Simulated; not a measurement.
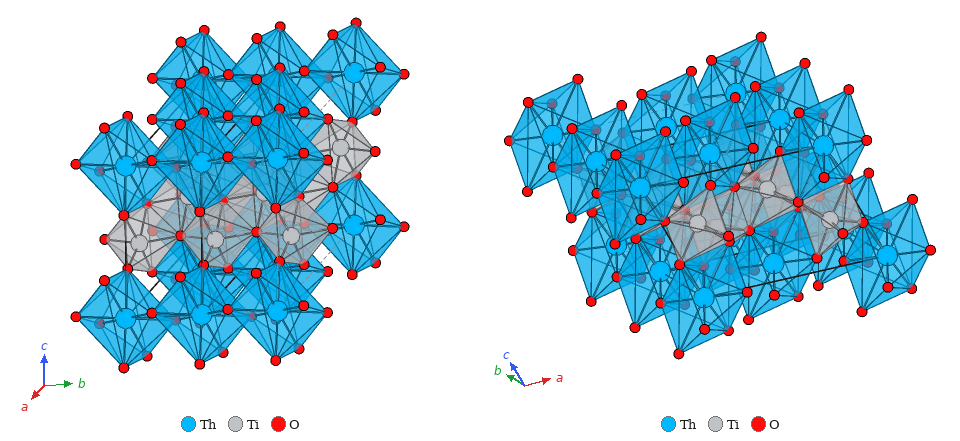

Polyhedra are drawn about Th and Ti (bonds: O–Th below 3.2 Å and O–Ti below 2.4 Å); other atoms are plain spheres. Two views of the same piece.

The compound is ThTi₂O₆ (space group C2/m, No. 12), taken as the geometry relaxed at fixed volume with DFT PBE, scalar-relativistic, plane waves, PAW.

### What figure surrounds each Th or Ti atom, and what does it share with the other drawn polyhedra?

Th: ThO8 cube, sharing corners with two neighbours and edges with eight neighbours; Ti: TiO6 octahedron, sharing corners with three neighbours and edges with six neighbours.

### What is the connectivity of the polyhedra: isolated, groups, chains, layers or framework?

They form a three-dimensional framework of corner- and edge-sharing cubes and octahedra.

### How far apart are the centres of linked polyhedra?

Centre to centre across a shared corner: 3.84 to 3.95 Å; across a shared edge: 3.07 to 3.84 Å.

Cost: the PBE fixed-volume relaxation behind this (9 atoms in its input) took 4.6 s of wall time on 8 threads (processor not recorded). Launch command: `dft run input.yaml --threads 8 --pin off --max-ram 12288MiB --backend cpu --events-out ev --progress --plain --runs-dir out`. The program was a development build.
